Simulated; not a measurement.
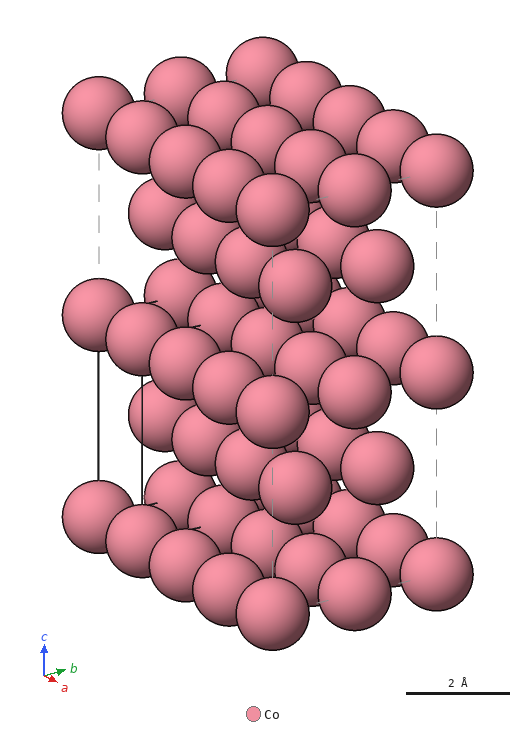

Structure drawing (spheres-only), viewed slightly off an axis. The structure is repeated 4×2×2 times; solid lines mark one unit cell.

Co, a = 2.49 Å, b = 2.49 Å, c = 4.03 Å, α = 90.00°, β = 90.00°, γ = 120.00°.

Run with an electronic-structure code, DFT PBE, scalar-relativistic, plane waves, PAW and these settings: E_cut = 420 eV, Brillouin-zone sampling on an 18×18×8 mesh, Gaussian smearing of 0.15 eV, collinear spins. The state is ferromagnetic, in a cell of 2 atoms.

How large a gap does the method give, if there is one?

No gap: in this calculation bands cross the Fermi level.

Would the cell expand or shrink if it could?

The computed pressure is 9.6 GPa (compressed: it would expand). The stress isn't hydrostatic: its largest component is 17.2 GPa in size.

The model was built from a structure listed in the Materials Project. The cell was then strained or its atoms displaced on purpose. It went into a calculation with the program.

At this level of theory the cell isn't at rest (compressed, at 10 GPa and force components up to 2.5 eV/Å), so its distances can differ from those at equilibrium, the more so the softer the solid, and its magnetic state may change on relaxation.
